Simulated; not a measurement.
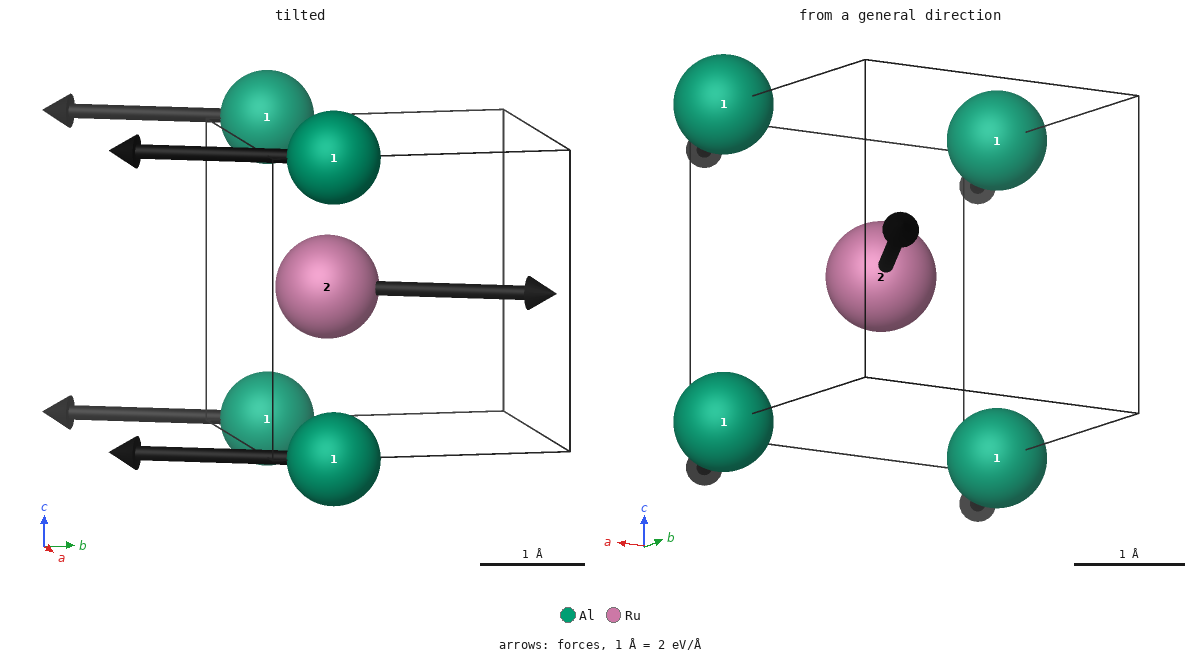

Spheres-only representation of a periodic structure, projected slightly off an axis and from a general direction. The parallelepiped is the simulation cell. The arrows are the computed forces on the atoms.

System: AlRu. Method used: unnamed code, DFT LDA, scalar-relativistic, plane waves, PAW. It ran with E_cut = 420 eV, Brillouin-zone sampling on a 12×12×12 mesh, Gaussian smearing of 0.15 eV, no spin polarisation.

Question: Are the atoms in equilibrium?

Answer: No. The atoms still feel forces of up to about 3.7 eV/Å, far above a usual threshold of 0.01 to 0.03 eV/Å.

Question: Where does the largest force act?

Answer: Al1 and Ru2, about 3.7 eV/Å.

Starting structure: a structure as deposited in the Crystallography Open Database. The cell was then strained or its atoms displaced on purpose. The program was used for an electronic-structure calculation on it.

The LDA single point behind this (2 atoms in its input) needed 12 s of wall time on 2 threads of Intel Xeon Platinum 8259CL (Skylake/Cascade Lake), with a peak memory of 0.68 GiB. The host was shared, and the program was a development build.
